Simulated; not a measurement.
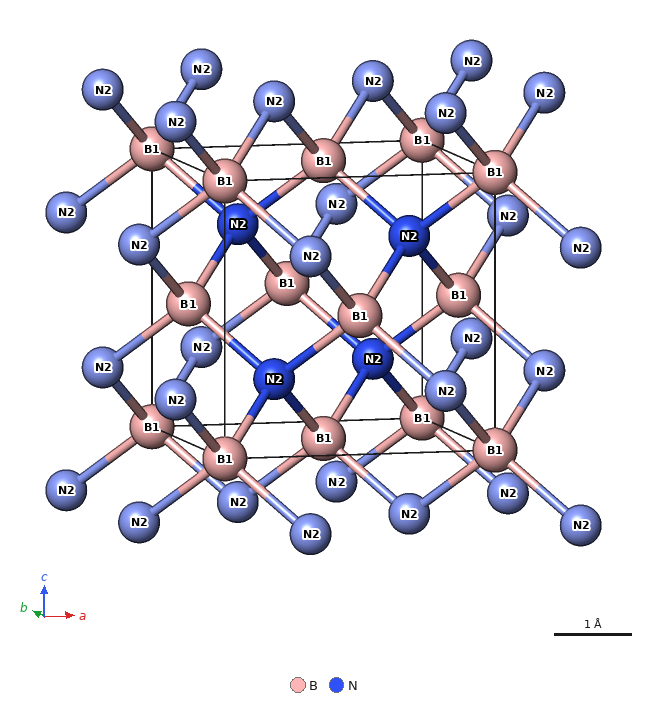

**Figure 1.** The input geometry of run A (ball-and-stick view of the cell 4 times as large as that of the calculation, set on its symmetry axes, seen slightly off an axis; neighbours outside the cell are drawn fainter; atoms are numbered from 1 in the order of the input). Near neighbours in the crystal (not all of them lie inside the picture): B has 4 N at 1.58 Å; N has 4 B at 1.58 Å.

**What a change does: single-point calculation on BN**

System: BN (2 atoms in the cell).
Method of run A: DFT PBE, scalar-relativistic, plane waves, PAW, no spin polarisation.

The structure derives from a Materials Project entry. Text and figures count atoms from 1; the logs count them from 0 in places.

## Input file, run A
```yaml
crystal:
  lattice:
    - [0.0, 1.8243412155, 1.8243412155]
    - [1.8243412155, 0.0, 1.8243412155]
    - [1.8243412155, 1.8243412155, 0.0]
  atoms:
    - { symbol: B, position: [0.0, 0.0, 0.0] }
    - { symbol: "N", position: [0.75, 0.75, 0.75] }
basis:
  ecutwfc: 420
kpoints:
  mp_grid: { grid: [12, 12, 12] }
hamiltonian:
  xc: pbe
scf:
  occupations: { method: fixed }
output:
  forces: true
  stress: true
  eigenvalues: true
```

Command:
```bash
dft run input.yaml --threads 1 --pin off --max-ram 3072MiB --backend cpu --events-out ev --progress --plain --runs-dir out
```

Hardware: 1 thread of Intel Xeon @ 2.50GHz (Skylake/Cascade Lake), 64 GiB of memory available, shared host.

## Output, shortened to warnings, some set-up lines, iterations and results (run A)
```
Basis set: ecut = 420 eV, 259 PW (Γ), exchange–correlation on 36×36×36 points (8 copies of the dense FFT grid, shifted against one another)
Symmetry: 24 space group operations
k-points: 72 of 1728 (time reversal used)
Initial density: superposition of atomic densities (neutral atoms: chi_scale 0, normalization atom), corrected by the library's trained network
[...]
SCF iter   1: F=—  HF=-542.270442 eV  |F-HF|=—  |Δ(HF+E_count)|=         —  Δρ=1.77e-3  dr2=2.23e-4  ethr=1.77e-3  ⟨swp⟩=3.8  Hψ=3283  notcnv=0  defer=113
SCF iter   2: F=—  HF=-542.270493 eV  |F-HF|=—  |Δ(HF+E_count)|=   5.09e-5  Δρ=8.82e-4  dr2=2.86e-5  ethr=2.78e-6  ⟨swp⟩=2.3  Hψ=1577  notcnv=0  defer=136
SCF iter   3: F=—  HF=-542.270524 eV  |F-HF|=—  |Δ(HF+E_count)|=   3.11e-5  Δρ=4.16e-4  dr2=6.05e-6  ethr=3.57e-7  ⟨swp⟩=2.0  Hψ=780  notcnv=0  defer=44
SCF iter   4: F=—  HF=-542.270537 eV  |F-HF|=—  |Δ(HF+E_count)|=   1.25e-5  Δρ=1.74e-4  dr2=1.03e-6  ethr=7.57e-8  ⟨swp⟩=2.0  Hψ=786  notcnv=0  defer=70
SCF iter   5: F=-542.270540 eV  HF=-542.270540 eV  |F-HF|=1.32e-7  |Δ(HF+E_count)|=   2.67e-6  Δρ=3.82e-5  dr2=4.95e-8  ethr=1.29e-8  ⟨swp⟩=2.7  Hψ=901  notcnv=0  defer=81
SCF iter   6: F=-542.270540 eV  HF=-542.270540 eV  |F-HF|=1.56e-9  |Δ(HF+E_count)|=   1.39e-7  Δρ=4.48e-6  dr2=7.94e-10  ethr=6.18e-10  ⟨swp⟩=4.2  Hψ=3027  notcnv=0
SCF 1 converged in 6 iterations: F = -542.270540 eV  dr2 = 7.94e-10
SCF converged after 6 iterations
Free energy (F): -542.270540 eV
Harris-Foulkes:  -542.270540 eV  (|F-HF|=1.56e-9)
Internal energy: -542.270540 eV  (E = F + TS)
E sigma→0 (E₀):  -542.270540 eV
Fermi energy:    10.737273 eV
--- Per-component energies (eV) ---
  E_band       = 24.007993
  E_kinetic    = 183.983791
  E_local      = -178.037093  (includes V_loc(G=0)·N_el)
  E_nonlocal   = 56.357960
  E_hartree    = 49.832943
  E_xc         = -93.041581
  E_vxc        = -115.698281  (∫ρ·V_xc dr)
  E_paw        = -206.290401  (= ΣΔE_a)
  E_vpaw       = -22.264151  (= ΣTr[D̂ρ^β])
  E_aug_tail   = 0.000100  (compensation charges beyond the density's cutoff)
  E_ewald      = -355.076259
  E_smearing   = -0.000000  (= −TS)
  E_closure    = -0.000000  (closes the sum)
  Σ components = -542.270540   (vs F -542.270540, Δ=0.00e0)
--- Forces (eV/Å), atoms counted from 1 ---
  atom   1  B     -0.00000000     0.00000000     0.00000000
  atom   2  N      0.00000000     0.00000000     0.00000000
  max |Σ_I F_I| component: 5.37e-16 eV/Å
--- Stress (GPa, compression-positive) ---
       -7.083412       0.000000       0.000000
       -0.000000      -7.083412       0.000000
       -0.000000       0.000000      -7.083412
  P = ⅓ Tr σ = -7.0834 GPa (-70.834 kbar)
```

The input of run B differs as follows (lines with − go, lines with + come):
```diff
-    - [0.0, 1.8243412155, 1.8243412155]
-    - [1.8243412155, 0.0, 1.8243412155]
-    - [1.8243412155, 1.8243412155, 0.0]
+    - [0.0, 1.8013883605, 1.8013883605]
+    - [1.8013883605, 0.0, 1.8013883605]
+    - [1.8013883605, 1.8013883605, 0.0]
+  convergence: { dr2_threshold: 1.0e-20 }
+  max_iter: 75
```

Predict how the results change.

With the same functional and potentials, run B lies 0.36 meV per atom lower. The gap on the mesh goes from 4.44 to 4.48 eV. The pressure goes from −7.08 to 6.98 GPa. The volume per atom goes from 6.07 to 5.85 Å³. The cell is scaled evenly with the atoms at fixed fractional positions, so −ΔP/Δ ln V estimates the bulk modulus midway between the two volumes: about 370 GPa. The SCF takes 11 iterations against 6.

## Output, shortened to warnings, some set-up lines, iterations and results (run B)
```
Basis set: ecut = 420 eV, 259 PW (Γ), exchange–correlation on 36×36×36 points (8 copies of the dense FFT grid, shifted against one another)
Symmetry: 24 space group operations
k-points: 72 of 1728 (time reversal used)
Initial density: superposition of atomic densities (neutral atoms: chi_scale 0, normalization atom), corrected by the library's trained network
[...]
SCF iter   1: F=—  HF=-542.271046 eV  |F-HF|=—  |Δ(HF+E_count)|=         —  Δρ=1.51e-3  dr2=1.15e-4  ethr=1.77e-3  ⟨swp⟩=3.8  Hψ=3280  notcnv=0  defer=109
SCF iter   2: F=—  HF=-542.271195 eV  |F-HF|=—  |Δ(HF+E_count)|=   1.49e-4  Δρ=8.12e-4  dr2=2.13e-5  ethr=1.44e-6  ⟨swp⟩=2.1  Hψ=1570  notcnv=0  defer=125
SCF iter   3: F=—  HF=-542.271256 eV  |F-HF|=—  |Δ(HF+E_count)|=   6.10e-5  Δρ=3.04e-4  dr2=5.52e-6  ethr=2.66e-7  ⟨swp⟩=2.4  Hψ=885  notcnv=0  defer=74
SCF iter   4: F=—  HF=-542.271266 eV  |F-HF|=—  |Δ(HF+E_count)|=   9.93e-6  Δρ=2.43e-5  dr2=1.68e-8  ethr=6.90e-8  ⟨swp⟩=2.3  Hψ=841  notcnv=0
SCF iter   5: F=—  HF=-542.271266 eV  |F-HF|=—  |Δ(HF+E_count)|=   3.40e-7  Δρ=8.85e-6  dr2=2.18e-9  ethr=2.10e-10  ⟨swp⟩=2.2  Hψ=751  notcnv=0
SCF iter   6: F=—  HF=-542.271266 eV  |F-HF|=—  |Δ(HF+E_count)|=   6.53e-9  Δρ=8.66e-7  dr2=2.85e-11  ethr=2.72e-11  ⟨swp⟩=2.1  Hψ=848  notcnv=0
SCF iter   7: F=—  HF=-542.271266 eV  |F-HF|=—  |Δ(HF+E_count)|=  2.16e-12  Δρ=2.86e-7  dr2=3.29e-12  ethr=3.56e-13 (applied; sched 1.00e-12)  ⟨swp⟩=1.1  Hψ=588  notcnv=0
SCF iter   8: F=—  HF=-542.271266 eV  |F-HF|=—  |Δ(HF+E_count)|=  4.55e-13  Δρ=2.30e-8  dr2=2.34e-14  ethr=4.11e-14 (applied; sched 1.00e-12)  ⟨swp⟩=1.1  Hψ=590  notcnv=0
SCF iter   9: F=—  HF=-542.271266 eV  |F-HF|=—  |Δ(HF+E_count)|=    0.00e0  Δρ=8.61e-10  dr2=2.79e-17  ethr=2.93e-16 (applied; sched 1.00e-12)  ⟨swp⟩=2.5  Hψ=874  notcnv=0
SCF iter  10: F=—  HF=-542.271266 eV  |F-HF|=—  |Δ(HF+E_count)|=  1.14e-13  Δρ=1.93e-10  dr2=1.51e-18  ethr=9.19e-19 (applied; sched 1.00e-12)  ⟨swp⟩=2.2  Hψ=855  notcnv=0
SCF iter  11: F=-542.271266 eV  HF=-542.271266 eV  |F-HF|=0.00e0  |Δ(HF+E_count)|=    0.00e0  Δρ=1.04e-11  dr2=4.55e-21  ethr=1.00e-12  ⟨swp⟩=1.9  Hψ=2189  notcnv=0
SCF 1 converged in 11 iterations: F = -542.271266 eV  dr2 = 4.55e-21
SCF converged after 11 iterations
Free energy (F): -542.271266 eV
Harris-Foulkes:  -542.271266 eV  (|F-HF|=0.00e0)
Internal energy: -542.271266 eV  (E = F + TS)
E sigma→0 (E₀):  -542.271266 eV
Fermi energy:    11.343727 eV
--- Per-component energies (eV) ---
  E_band       = 27.346331
  E_kinetic    = 186.223457
  E_local      = -174.301630  (includes V_loc(G=0)·N_el)
  E_nonlocal   = 56.671713
  E_hartree    = 48.845403
  E_xc         = -93.596800
  E_vxc        = -116.427585  (∫ρ·V_xc dr)
  E_paw        = -206.512958  (= ΣΔE_a)
  E_vpaw       = -22.510535  (= ΣTr[D̂ρ^β])
  E_aug_tail   = 0.000104  (compensation charges beyond the density's cutoff)
  E_ewald      = -359.600555
  E_smearing   = -0.000000  (= −TS)
  E_closure    = 0.000000  (closes the sum)
  Σ components = -542.271266   (vs F -542.271266, Δ=0.00e0)
--- Forces (eV/Å), atoms counted from 1 ---
  atom   1  B     -0.00000000     0.00000000     0.00000000
  atom   2  N      0.00000000     0.00000000    -0.00000000
  max |Σ_I F_I| component: 6.29e-16 eV/Å
--- Stress (GPa, compression-positive) ---
        6.983572      -0.000000      -0.000000
       -0.000000       6.983572       0.000000
       -0.000000       0.000000       6.983572
  P = ⅓ Tr σ = 6.9836 GPa (69.836 kbar)
```

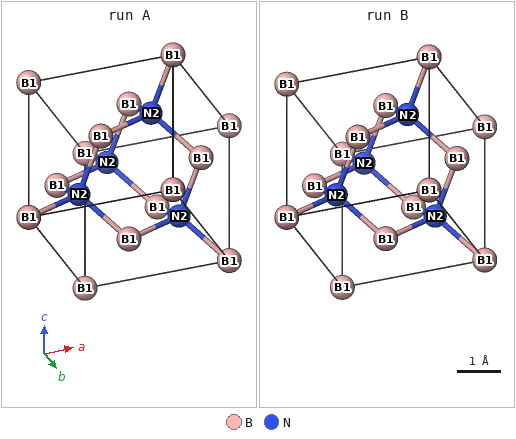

**Figure 2.** The two input geometries at one scale (ball-and-stick view of the cell 4 times as large as that of the calculation, set on its symmetry axes, seen at an oblique angle). The atoms keep their places relative to the cell (all moves are under 0.005 Å). The drawn cell changes as follows: a = b = c 3.649 → 3.603 Å (−1.3 %); the volume changes by −3.7 %. Among the contacts that change: B1–N2 1.580 → 1.560 Å.

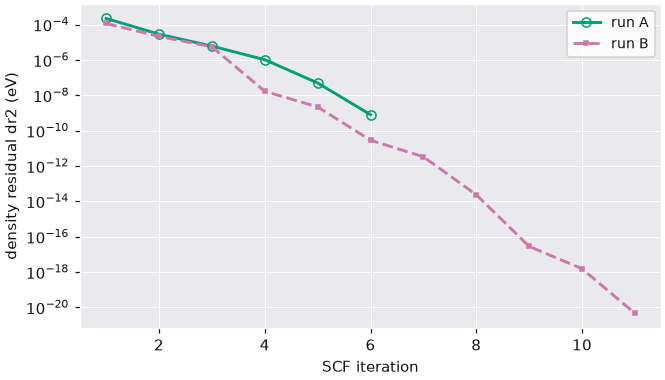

**Figure 3.** Convergence of the two runs: density residual dr2 against the SCF iteration. Run A takes 6 iterations in all, and run B takes 11.

## The two runs side by side

```tsv
quantity	run A	run B
outcome	converged	converged
free energy per atom (eV)	−271.1353	−271.1356
gap on the mesh (eV)	4.44	4.48
pressure (GPa)	−7.08	6.98
volume per atom (Å³)	6.07	5.85
largest force (eV/Å)	0.000	0.000
SCF iterations	6	11
irreducible k-points	72	72
plane waves at Γ	259	259
wall time (shared host)	1 s	1.1 s
```

For run A: The cell is under a tension of 7.1 GPa at this level, so it is not at its volume of zero pressure. For run B: The input was spoiled on purpose: an extremely tight threshold (`scf.convergence.dr2_threshold`). The threshold was met all the same, at the cost of more iterations.
